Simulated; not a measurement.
Geometry relaxation of TiAl

- system: TiAl (Pm-3m, 2 atoms in the cell)
- method: DFT r2SCAN, scalar-relativistic, plane waves, PAW, no spin polarisation

The structure derives from a Materials Project entry. Figures and captions count atoms from 1; the log counts them from 0 in places.

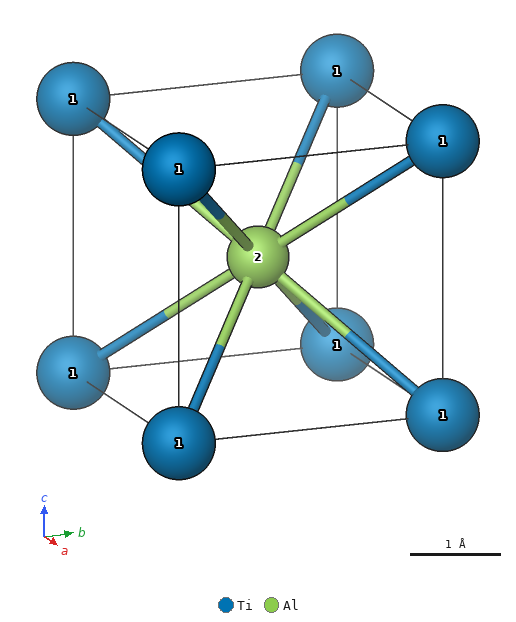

Fig. 1: The starting structure (ball-and-stick view of the cell of the calculation, seen slightly off an axis; atoms are numbered from 1 in the order of the input). Near neighbours in the crystal (not all of them lie inside the picture): Ti has 8 Al at 2.75 Å; Al has 8 Ti at 2.75 Å.

### Summary

| quantity | value |
| --- | --- |
| outcome | converged |
| space group (tolerance 0.01 Å) | Pm-3m (221) |
| electrons treated | 15 |
| free energy | −3045.4114 eV |
| Fermi energy | 11.617 eV |
| gap on the k-point mesh | none (metallic) |
| pressure | −0.01 GPa |
| final volume | 31.90 Å³ |
| largest force (length of the vector) at the end | under 0.001 eV/Å |
| final cell | a = 3.171 Å, b = 3.171 Å, c = 3.171 Å, α = 90.00°, β = 90.00°, γ = 90.00° |
| hardware | 1 thread of Intel Xeon (Granite Rapids), 192 GiB of memory available, shared host |
| wall time | 11 s |
| peak memory | 0.48 GiB |

### Input
```yaml
crystal:
  lattice:
    - [3.179064, 0.0, 0.0]
    - [0.0, 3.179064, 0.0]
    - [0.0, 0.0, 3.179064]
  atoms:
    - { symbol: Ti, position: [0.0, 0.0, 0.0] }
    - { symbol: Al, position: [0.5, 0.5, 0.5] }
basis:
  ecutwfc: 500
kpoints:
  mp_grid: { grid: [14, 14, 14] }
hamiltonian:
  xc: r2scan
scf:
  occupations: { method: gaussian, width: 0.1 }
output:
  forces: true
  stress: true
  eigenvalues: true
  write_density: true
  write_potential: true
  elf: true
  volumetric_format: npy
relax:
  adjacent_minimum: "off"
  f_tol: 0.005
  max_steps: 80
  cell: { stress_tol: 0.05 }
```

Run as:
```bash
dft run input.yaml --threads 1 --pin off --max-ram 2560MiB --backend cpu --events-out ev --progress --plain --runs-dir out
```

### What the program printed
```
Engine: dft, x86_64-unknown-linux-gnu
Pseudopotentials: kind: paw
Pseudopotential: Ti, paw, valence charge 12, recommended cutoff 500 eV (meta_gga), Ti.paw
Pseudopotential: Al, paw, valence charge 3, recommended cutoff 500 eV (meta_gga), Al.paw
Functional definition: r2SCAN
  parameter k0 = 0.174
  parameter k1 = 0.065
  parameter a1 = 4.9479
  exchange = r2scan_x(k0 = k0, k1 = k1, a1 = a1)
  correlation = r2scan_c
Crystal: 2 atoms, lattice volume = 32.129 Å³
Basis set: ecut = 500 eV, 799 PW (Γ), exchange–correlation on 96×96×96 points (64 copies of the dense FFT grid, shifted against one another)
Bands: 12, of which v1, the nominal top of the filled ones, is band 8 counted from 1 (7 counted from 0)
Symmetry: 48 space group operations
Space group: Pm-3m (ITA 221), of the structure as read, at distance tolerance 3.2e-5 Å
k-points: 120 of 2744
Non-local potential: Ti, projectors of the file, l = 0: 3, l = 1: 2, l = 2: 3, l = 3: 1
Non-local potential: Al, projectors of the file, l = 0: 2, l = 1: 2, l = 2: 1
PAW form: soft (Blöchl's): semilocal exchange-correlation on the pseudo side does not see the compensation charge
PAW frozen core: Ti, regenerated for the run's functional (the file was generated under x = pbe(κ = 0.804, μ = 0.2195149727645171), c = pbe(β = 0.06672455060314922))
PAW frozen core: Al, regenerated for the run's functional (the file was generated under x = pbe(κ = 0.804, μ = 0.2195149727645171), c = pbe(β = 0.06672455060314922))
PAW one-centre angular grid: Ti, 590 points (default); XC on 160 Gauss nodes
PAW one-centre angular grid: Al, 302 points (default); XC on 160 Gauss nodes
Initial density: superposition of atomic densities (neutral atoms: chi_scale 0, normalization atom), corrected by the library's trained network
Initial wavefunctions: pseudopotential atomic-orbital guess
Functional: x = r2scan, c = r2scan; τ floored in thin density (d = 2e-4 eV/Å³)
SCF iter   1: F=—  HF=-3045.375297 eV  |F-HF|=—  |Δ(HF+E_count)|=         —  Δρ=9.12e-3  dr2=1.52e-2  dr2_τ=1.76e-2  ethr=1.77e-3  ⟨swp⟩=5.0  Hψ=7339  notcnv=0
preconditioner: auto → none  [metal: Δε(μ)=0.016 eV  Ē_g=5.765 eV  σ=0.100 eV  W_gap=0.09  n_scr=6 (ndim 8)  ℏωp=17.3 eV  f_vac=0.000  D(μ)=2.18/eV (n_scr^D=26)  sad-step TF]
SCF iter   2: F=—  HF=-3045.410591 eV  |F-HF|=—  |Δ(HF+E_count)|=   3.53e-2  Δρ=5.23e-3  dr2=5.65e-3  dr2_τ=3.04e-4  ethr=1.01e-4  ⟨swp⟩=2.0  Hψ=3689  notcnv=0  defer=27
SCF iter   3: F=—  HF=-3045.410932 eV  |F-HF|=—  |Δ(HF+E_count)|=   3.41e-4  Δρ=2.59e-3  dr2=1.94e-3  dr2_τ=7.10e-5  ethr=3.77e-5  ⟨swp⟩=2.0  Hψ=1809  notcnv=0  defer=27
SCF iter   4: F=—  HF=-3045.410797 eV  |F-HF|=—  |Δ(HF+E_count)|=   1.35e-4  Δρ=5.59e-4  dr2=8.07e-5  dr2_τ=1.14e-5  ethr=1.29e-5  ⟨swp⟩=2.9  Hψ=2285  notcnv=0  defer=27
SCF iter   5: F=—  HF=-3045.410795 eV  |F-HF|=—  |Δ(HF+E_count)|=   1.63e-6  Δρ=1.70e-4  dr2=4.19e-6  dr2_τ=1.93e-7  ethr=5.38e-7  ⟨swp⟩=2.6  Hψ=2038  notcnv=0  defer=27
SCF iter   6: F=-3045.410798 eV  HF=-3045.410798 eV  |F-HF|=1.40e-9  |Δ(HF+E_count)|=   2.29e-6  Δρ=9.17e-6  dr2=1.69e-8  dr2_τ=1.28e-9  ethr=6.67e-10  ⟨swp⟩=6.1  Hψ=7909  notcnv=0
SCF 1 converged in 6 iterations: F = -3045.410798 eV  dr2 = 1.69e-8
  greatest PAW one-centre occupation: 1.001 electrons in one spin orbital (limit 2), on the Ti atom at site 0 (counted from 0), in its partial waves of l = 1
relax step   1: F+E_penalty+E_count = -3045.41079758 eV  Δ(F+E_penalty+E_count) = +0.000e0 eV  max|allowed force component| = 5.752e-31 eV/Å  Δτ_max = 0.0000 Å  P = -0.870 GPa  Ω = 32.129 Å³  (6 SCF iters, dr2 threshold 1.00e-7 eV, accepted)
Crystal: 2 atoms, lattice volume = 31.761 Å³
Initial density: handed on by an earlier stage of this run
Initial wavefunctions: those handed on with the density
iter 1 solved again at ethr=3.13e-7 eV; its pass at ethr=3.10e-3 eV (dr2=4.70e-5 eV) is discarded
SCF iter   1: F=—  HF=-3045.409441 eV  |F-HF|=—  |Δ(HF+E_count)|=         —  Δρ=4.69e-4  dr2=5.92e-5  dr2_τ=1.00e-3  ethr=3.13e-7  ⟨swp⟩=2.0  Hψ=9226  notcnv=0
preconditioner: auto → none  [metal: Δε(μ)=0.011 eV  Ē_g=5.791 eV  σ=0.100 eV  W_gap=0.06  n_scr=6 (ndim 8)  ℏωp=17.4 eV  f_vac=0.000  D(μ)=2.02/eV (n_scr^D=18)]
SCF iter   2: F=—  HF=-3045.411343 eV  |F-HF|=—  |Δ(HF+E_count)|=   1.90e-3  Δρ=2.91e-4  dr2=1.90e-5  dr2_τ=1.73e-6  ethr=3.13e-7  ⟨swp⟩=2.0  Hψ=2361  notcnv=0
SCF iter   3: F=—  HF=-3045.411344 eV  |F-HF|=—  |Δ(HF+E_count)|=   1.15e-6  Δρ=1.51e-4  dr2=8.68e-6  dr2_τ=5.50e-7  ethr=1.27e-7  ⟨swp⟩=2.7  Hψ=2295  notcnv=0
SCF iter   4: F=—  HF=-3045.411343 eV  |F-HF|=—  |Δ(HF+E_count)|=   3.74e-7  Δρ=5.81e-5  dr2=1.37e-6  dr2_τ=1.48e-7  ethr=5.79e-8  ⟨swp⟩=2.5  Hψ=2028  notcnv=0
SCF iter   5: F=-3045.411343 eV  HF=-3045.411343 eV  |F-HF|=3.20e-8  |Δ(HF+E_count)|=   1.80e-7  Δρ=1.58e-5  dr2=7.29e-8  dr2_τ=2.47e-9  ethr=1.33e-9  ⟨swp⟩=5.5  Hψ=6986  notcnv=0
SCF 2 converged in 5 iterations: F = -3045.411343 eV  dr2 = 7.29e-8
relax step   2: F+E_penalty+E_count = -3045.41134323 eV  Δ(F+E_penalty+E_count) = -5.457e-4 eV  max|allowed force component| = 1.192e-31 eV/Å  Δτ_max = 0.0000 Å  P = +0.507 GPa  Ω = 31.761 Å³  energy of the carried Pulay correction = +1.129e-4 eV  (5 SCF iters, dr2 threshold 2.00e-7 eV, accepted)
Crystal: 2 atoms, lattice volume = 31.896 Å³
iter 1 solved again at ethr=4.37e-8 eV; its pass at ethr=3.10e-3 eV (dr2=6.55e-6 eV) is discarded
SCF iter   1: F=—  HF=-3045.411261 eV  |F-HF|=—  |Δ(HF+E_count)|=         —  Δρ=1.78e-4  dr2=8.91e-6  dr2_τ=1.36e-4  ethr=4.37e-8  ⟨swp⟩=2.0  Hψ=9157  notcnv=0
preconditioner: auto → none  [metal: Δε(μ)=0.011 eV  Ē_g=5.766 eV  σ=0.100 eV  W_gap=0.06  n_scr=6 (ndim 8)  ℏωp=17.4 eV  f_vac=0.000  D(μ)=2.03/eV (n_scr^D=18)]
SCF iter   2: F=—  HF=-3045.411511 eV  |F-HF|=—  |Δ(HF+E_count)|=   2.50e-4  Δρ=1.11e-4  dr2=2.91e-6  dr2_τ=2.61e-7  ethr=4.37e-8  ⟨swp⟩=2.0  Hψ=2362  notcnv=0
SCF iter   3: F=—  HF=-3045.411511 eV  |F-HF|=—  |Δ(HF+E_count)|=   1.17e-7  Δρ=5.47e-5  dr2=1.16e-6  dr2_τ=7.04e-8  ethr=1.94e-8  ⟨swp⟩=3.0  Hψ=2407  notcnv=0
SCF iter   4: F=-3045.411511 eV  HF=-3045.411511 eV  |F-HF|=1.22e-7  |Δ(HF+E_count)|=   5.73e-8  Δρ=2.04e-5  dr2=1.73e-7  dr2_τ=2.00e-8  ethr=1.33e-9  ⟨swp⟩=5.1  Hψ=7168  notcnv=0
SCF 3 converged in 4 iterations: F = -3045.411511 eV  dr2 = 1.73e-7
relax step   3: F+E_penalty+E_count = -3045.41151092 eV  Δ(F+E_penalty+E_count) = -1.677e-4 eV  max|allowed force component| = 4.930e-31 eV/Å  Δτ_max = 0.0000 Å  P = -0.006 GPa  Ω = 31.896 Å³  energy of the carried Pulay correction = +7.151e-5 eV  (4 SCF iters, dr2 threshold 2.00e-7 eV, accepted)
Initial wavefunctions: pseudopotential atomic-orbital guess (no wavefunctions were taken with the density)
iter 1 solved again at ethr=7.69e-10 eV; its pass at ethr=3.10e-3 eV (dr2=1.15e-7 eV) is discarded
SCF iter   1: F=—  HF=-3045.411438 eV  |F-HF|=—  |Δ(HF+E_count)|=         —  Δρ=2.50e-5  dr2=1.85e-7  dr2_τ=1.28e-7  ethr=7.69e-10  ⟨swp⟩=3.0  Hψ=11918  notcnv=0
preconditioner: auto → none  [metal: Δε(μ)=0.010 eV  Ē_g=5.768 eV  σ=0.100 eV  W_gap=0.06  n_scr=6 (ndim 8)  ℏωp=17.4 eV  f_vac=0.000  D(μ)=2.03/eV (n_scr^D=18)]
SCF iter   2: F=—  HF=-3045.411438 eV  |F-HF|=—  |Δ(HF+E_count)|=   1.58e-8  Δρ=1.65e-5  dr2=8.25e-8  dr2_τ=6.73e-9  ethr=7.69e-10  ⟨swp⟩=2.2  Hψ=2249  notcnv=0
SCF iter   3: F=—  HF=-3045.411438 eV  |F-HF|=—  |Δ(HF+E_count)|=   2.03e-8  Δρ=7.27e-6  dr2=4.62e-9  dr2_τ=2.33e-9  ethr=5.50e-10  ⟨swp⟩=2.8  Hψ=2185  notcnv=0
SCF iter   4: F=—  HF=-3045.411438 eV  |F-HF|=—  |Δ(HF+E_count)|=   4.16e-9  Δρ=9.60e-7  dr2=6.24e-11  dr2_τ=4.00e-11  ethr=3.08e-11  ⟨swp⟩=2.4  Hψ=2183  notcnv=0
SCF iter   5: F=-3045.411438 eV  HF=-3045.411438 eV  |F-HF|=1.82e-12  |Δ(HF+E_count)|=  1.11e-10  Δρ=1.42e-7  dr2=1.95e-12  dr2_τ=3.74e-13  ethr=1.00e-12  ⟨swp⟩=4.9  Hψ=4844  notcnv=0
SCF 4 converged in 5 iterations: F = -3045.411438 eV  dr2 = 1.95e-12
relax step   4: F+E_penalty+E_count = -3045.41143754 eV  Δ(F+E_penalty+E_count) = +7.337e-5 eV  max|allowed force component| = 5.588e-31 eV/Å  Δτ_max = 0.0000 Å  P = -0.007 GPa  Ω = 31.896 Å³  stress off target by 7.19e-3 GPa  SCF on the basis re-selected at this cell (its energy is not comparable with the rows above)  (5 SCF iters)
```

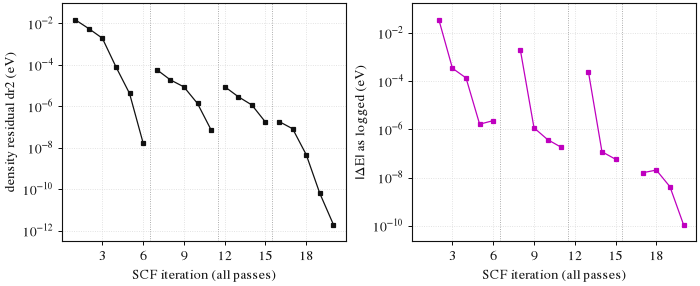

Fig. 2: Convergence of the self-consistent field: density residual dr2 and size of the energy change against the SCF iteration. The dotted lines part the SCF passes of the relaxation: geometry steps, rejected trials and re-solves on a re-selected basis. The passes take 6, 5, 4 and 5 iterations.

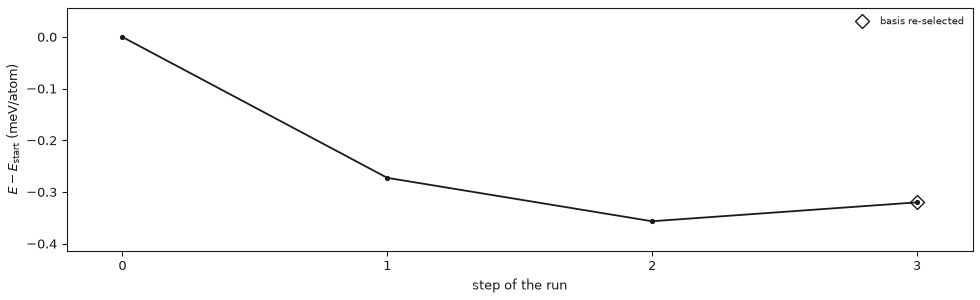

Fig. 3: Progress of the relaxation, step by step (the first geometry is step 0 here and step 1 in the log). No atom moves by more than 0.005 Å relative to the cell. Over 2 geometry steps the energy falls by 0.4 meV per atom. All forces vanish by symmetry, so only the cell relaxes. The pressure goes from −0.87 to −0.01 GPa. A last SCF at the same geometry on a re-selected plane-wave basis shifts the energy by +0.0 meV per atom.

```
basis re-selected at this cell: Δ(F+E_penalty+E_count) = +7.337e-5 eV, ΔP = -0.001 GPa vs the last step (what re-selecting the basis moved, of the pressure what is left beyond the Pulay correction that the steps carried, after the strain that the cell walked since its last selection, with what the two solves' SCF thresholds leave and, on support functions, any second-order correction that the steps lacked; it is no measure of the basis error at this ecutwfc). This SCF's stress stands 7.19e-3 GPa from its target on what of the cell is left free (relax.cell.stress_tol is 5.00e-2 GPa) and its largest allowed force component is 5.59e-31 eV/Å (relax.f_tol is 5.00e-3 eV/Å): within both
SCF converged after 5 iterations
Free energy (F): -3045.411438 eV
Harris-Foulkes:  -3045.411438 eV  (|F-HF|=1.82e-12)
Internal energy: -3045.401296 eV  (E = F + TS)
E sigma→0 (E₀):  -3045.406367 eV
Entropy (-TS):   -0.010141 eV (-5.071 meV/atom)
Fermi energy:    11.617263 eV
--- Per-component energies (eV) ---
  E_band       = -174.871412
  E_kinetic    = 297.160511
  E_local      = -1014.388631  (includes V_loc(G=0)·N_el)
  E_nonlocal   = 18.019123
  E_hartree    = 431.636005
  E_xc         = -130.320980
  E_vxc        = -164.777905  (∫ρ·V_xc dr)
  E_paw        = -1530.569011  (= ΣΔE_a)
  E_vpaw       = -184.474036  (= ΣTr[D̂ρ^β])
  E_aug_tail   = 0.000092  (compensation charges beyond the density's cutoff)
  E_vtau       = 10.317407  (kinetic-family band-sum trace: ∫τ·v_τ [+ j·A + Jᵃ·Aᵃ] dr)
  E_ewald      = -1116.624841
  E_core_change = -0.313565  (= ΣΔE_core)
  E_smearing   = -0.010141  (= −TS)
  E_closure    = 0.000000  (closes the sum)
  Σ components = -3045.411438   (vs F -3045.411438, Δ=0.00e0)
--- Forces (eV/Å), atoms counted from 1 ---
  atom   1  Ti    -0.00000000    -0.00000000     0.00000000
  atom   2  Al     0.00000000     0.00000000    -0.00000000
  max |Σ_I F_I| component: 4.60e-31 eV/Å
--- Stress (GPa, compression-positive) ---
       -0.007186       0.000000      -0.000000
        0.000000      -0.007186       0.000000
       -0.000000       0.000000      -0.007186
  P = ⅓ Tr σ = -0.0072 GPa (-0.072 kbar)
--- Band table (eV; the first three rows and the last of 120) ---
  k-point 0: bands = ["-47.6828", "-22.8241", "-22.8241", "-22.8241", "1.6867", "9.9626", "9.9626", "13.6624", "13.6624", "13.6624", "16.2633", "16.2633"]
  k-point 1: bands = ["-47.6820", "-22.8335", "-22.8233", "-22.8233", "1.7733", "9.9162", "10.0025", "13.5042", "13.5042", "13.6727", "15.8942", "16.4838"]
  k-point 2: bands = ["-47.6797", "-22.8600", "-22.8210", "-22.8210", "2.0305", "9.7284", "10.1177", "13.1461", "13.1461", "13.7018", "15.1865", "17.0314"]
  k-point 119: bands = ["-47.6349", "-22.9627", "-22.9627", "-22.9627", "8.3110", "8.3110", "8.3110", "12.5760", "14.5029", "14.5029", "14.5029", "14.5130"]
--- Relaxed structure (3 steps of the walk, 3 accepted, 1 SCFs on fresh bases) ---
  F+E_penalty+E_count = -3045.41143754 eV   max|allowed force component| = 5.588e-31 eV/Å   (the final SCF, on the basis selected at the relaxed cell)
  cell:  # Å, volume = 31.8956 Å³
    - [3.1713456451562996, -5.015442563508427e-35, -1.1234591342258874e-34]
    - [-1.7654357823549661e-34, 3.1713456451562996, 0.0]
    - [-1.6049416203226967e-35, 0.0, 3.1713456451562996]
  atoms:
    - { symbol: Ti, position: [-4.021529366771898e-87, 9.465885361555743e-37, -3.786354144622494e-36] }
    - { symbol: Al, position: [0.49999999999999994, 0.49999999999999994, 0.49999999999999994] }
```

### Trajectory as extended XYZ (Å, eV, eV/Å), 4 frames, from step=1 to step=4
```
2
Lattice="3.1791 0.0000 0.0000 0.0000 3.1791 0.0000 0.0000 0.0000 3.1791" Properties=species:S:1:pos:R:3:forces:R:3 step=1 energy=-3045.41080 pressure_GPa=-0.87
Ti    0.0000    0.0000    0.0000    0.0000   0.0000   0.0000
Al    1.5895    1.5895    1.5895    0.0000   0.0000   0.0000
2
Lattice="3.1669 0.0000 0.0000 0.0000 3.1669 0.0000 0.0000 0.0000 3.1669" Properties=species:S:1:pos:R:3:forces:R:3 step=2 energy=-3045.41134 pressure_GPa=0.51
Ti    0.0000    0.0000    0.0000    0.0000   0.0000   0.0000
Al    1.5834    1.5834    1.5834    0.0000   0.0000   0.0000
2
Lattice="3.1713 0.0000 0.0000 0.0000 3.1713 0.0000 0.0000 0.0000 3.1713" Properties=species:S:1:pos:R:3:forces:R:3 step=3 energy=-3045.41151 pressure_GPa=-0.01
Ti    0.0000    0.0000    0.0000    0.0000   0.0000   0.0000
Al    1.5857    1.5857    1.5857    0.0000   0.0000   0.0000
2
Lattice="3.1713 0.0000 0.0000 0.0000 3.1713 0.0000 0.0000 0.0000 3.1713" Properties=species:S:1:pos:R:3:forces:R:3 step=4 energy=-3045.41144 pressure_GPa=-0.01
Ti    0.0000    0.0000    0.0000    0.0000   0.0000   0.0000
Al    1.5857    1.5857    1.5857    0.0000   0.0000   0.0000
```

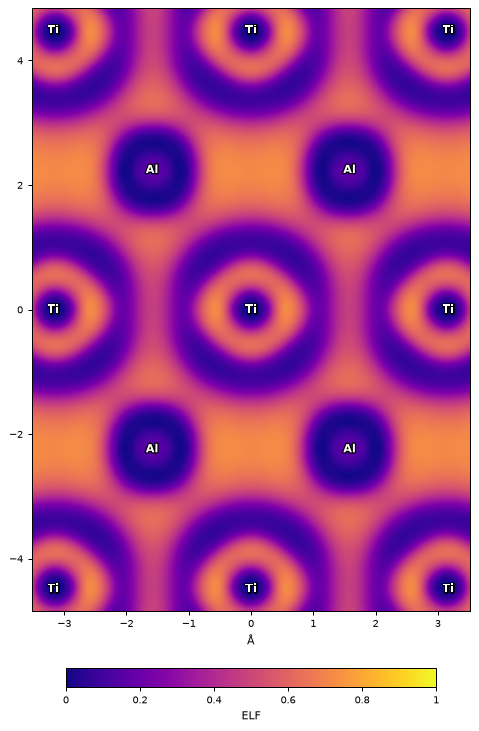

Fig. 4: ELF on the (011̄) plane of the conventional cell. Ti–Al (2.75 Å): the ELF is about 0.25 at the midpoint (no shared electron pair). The strong features right at Ti lie inside the PAW spheres (semicore, d or f shells) and say nothing about bonding. Core electrons are frozen (PAW), so the fields are smoothed inside the atomic spheres.

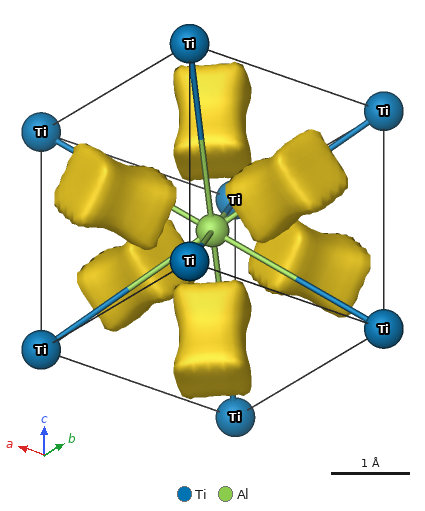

Fig. 5: Isosurface of the ELF at 0.65 (yellow), seen at an oblique angle. Only the valence region is drawn (cores and ρ < 0.01 e/Å³ removed). Sticks mark near contacts. The outline is the cell set on symmetry axes. Values along the shortest contacts: Ti–Al (2.75 Å): the ELF is about 0.25 at the midpoint (no localised pair between them).
